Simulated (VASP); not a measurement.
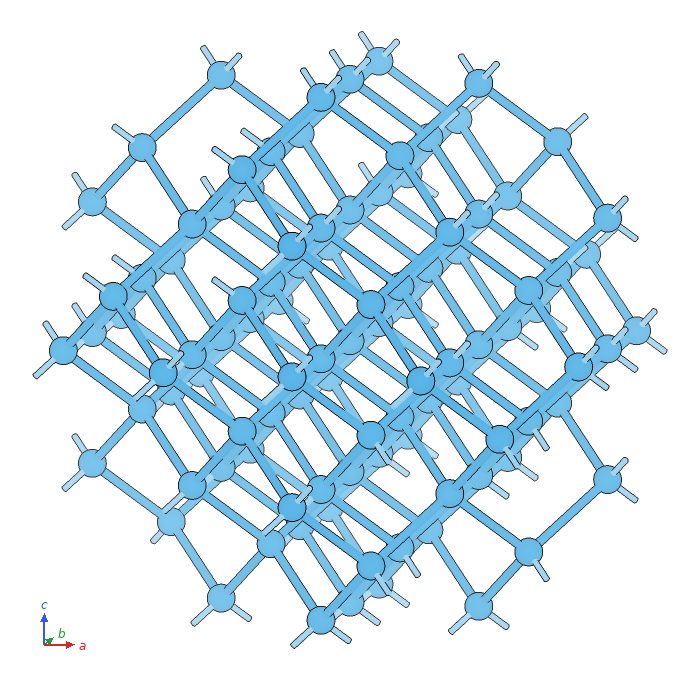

A cut-out of a periodic net derived from a crystal structure. Nodes are coloured by topological kind. Short stubs are edges that leave the cut-out.

Q: Classify the net: periodicity, connectivity, name.

A: A uninodal 4-connected, three-periodic net, with two interpenetrating copies. It is the dia net, known from diamond, zinc blende and cristobalite.

Q: Give point symbol and coordination sequence.

A: 6^6, sequence 4, 12, 24, 42, 64, 92.

Where the net comes from. Cu2O (space group Pn-3m, No. 224). Coordinates: the geometry relaxed with VASP Kohn-Sham DFT of a periodic cell, AM05, VASP PAW PBE potentials, recommended in VASP 6.6.1. Bonds are taken as Cu–O below 2.1 Å; no other contact counts. Atoms with one bond or none are removed and atoms with two bonds are replaced by edges, until no such atom is left. O is a 4-connected node. Cu becomes part of the edges.

The AM05 cell relaxation behind this (6 atoms in its input) needed 88 s (wall time) on one MPI rank of Intel Xeon 6975P-C (Granite Rapids). Command: `mpirun -np 1 vasp_std > vasp.out`. The host was shared, so the time is rough.
